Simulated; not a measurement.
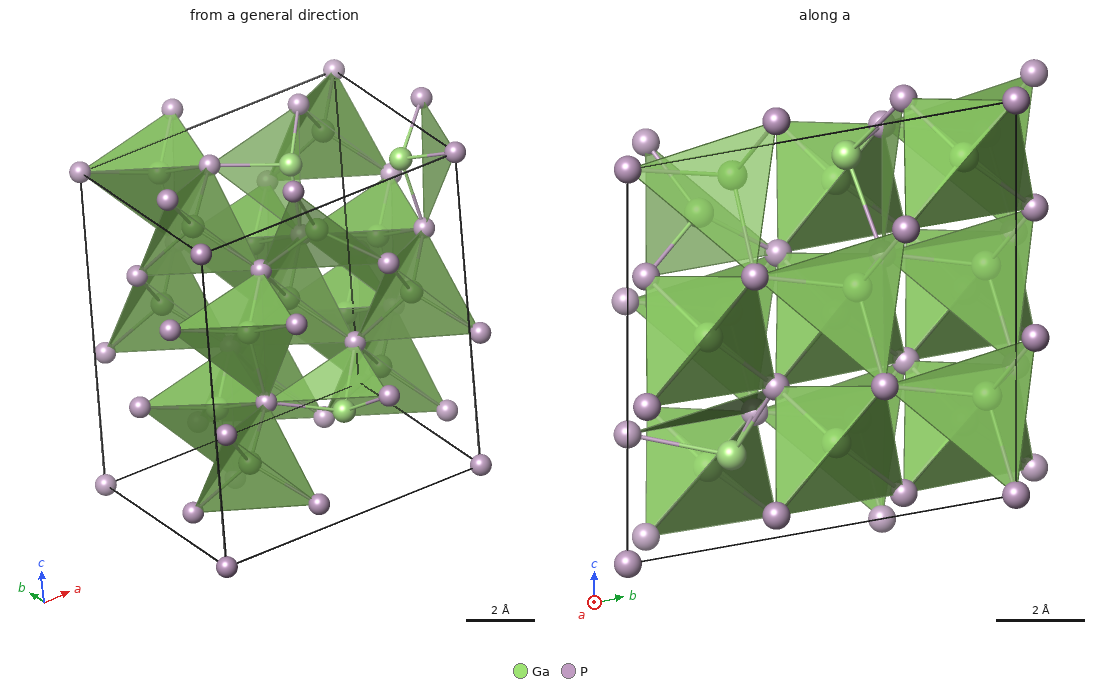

An orthographic polyhedral view of the structure, from a general direction and along the a axis. The box is the simulation cell; atoms on or close to its faces, edges and corners are drawn wherever they repeat. A few atoms beyond the faces are included.

Cell dimensions are a = 9.28 Å, b = 9.28 Å, c = 9.28 Å, α = 77.73°, β = 77.73°, γ = 77.73°.

The composition is Ga18P17.

Q: To which atoms is each P bonded?

A: Four Ga in a distorted tetrahedral arrangement at about 2.3 to 2.5 Å.

Q: Is the bonded network molecular, chain-like, layered or three-dimensional?

A: The bonds build a three-dimensional framework.

Starting structure: a structure listed in the Materials Project, repeated into a supercell with a point defect put in. The atoms were relaxed in a fixed cell with DFT PBE, scalar-relativistic, plane waves, PAW.

Time and hardware: the PBE relaxation behind this (35 atoms in its input) needed 96 s on 4 threads of AMD EPYC 7B13 (Zen 3), with a peak memory of 3.2 GiB. The host was shared with other jobs. The program was a development build.
